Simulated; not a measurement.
```xyz
12
Lattice="3.6581 -3.6581 0.0000 3.8075 3.8075 0.0000 0.0000 0.0000 11.9339" Properties=species:S:1:pos:R:3 pbc="T T T"
Cu    3.7328    0.0747    0.0000
Cu    0.0000    0.0000    0.0000
Cu    1.8291   -1.8291    5.9669
Cu    1.9037    1.9037    5.9669
F     5.5992    0.1120    0.0000
F     1.8664    0.0373    0.0000
F     3.6955   -1.7917    5.9669
F     3.7701    1.9411    5.9669
F     3.6955   -1.7917    0.0000
F     3.7701    1.9411    0.0000
F     5.5992    0.1120    5.9669
F     1.8664    0.0373    5.9669
```

Space group Fmmm; a cell that goes back to a database of computed crystals (as listed there, or changed since), not necessarily the ambient phase.

These are results of Kohn-Sham DFT of a periodic cell, PBEsol, built-in PAW, not measurements.

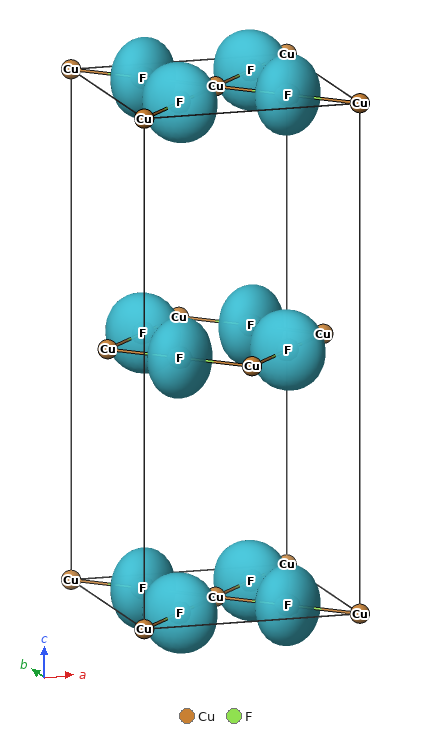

CuF$_{2}$. Isosurface of the ELF at 0.65 (cyan), seen slightly off an axis. Only the valence region is drawn (cores and ρ < 0.01 e/Å³ removed). Sticks mark near contacts.

Core electrons are frozen (PAW), and the valence fields are smoothed inside the atomic spheres.

### Identify the bonds, lone pairs and shells in this picture.

At this value the surface marks out eight regions wrapped around F (the valence shell of each), counted in one cell of 12 atoms. Any copies at cell faces, edges or corners count once. Profiles from the grid: Cu–F (1.87 Å): the ELF peaks at about 0.75 in the valence shell of F, 0.6 Å from its nucleus, and is about 0.15 at the midpoint (no shared electron pair shows on this line).

Time and hardware: the PBEsol single point behind this (3 atoms in its input) took 12 s of wall time on 2 threads of AMD EPYC (Zen 3), with a peak memory of 0.46 GiB. The command was `dft run input.yaml --threads 2 --pin off --max-ram 5632MiB --backend cpu --events-out ev --progress --plain --runs-dir out`. The host was shared, so the time is rough. The program was a development build.
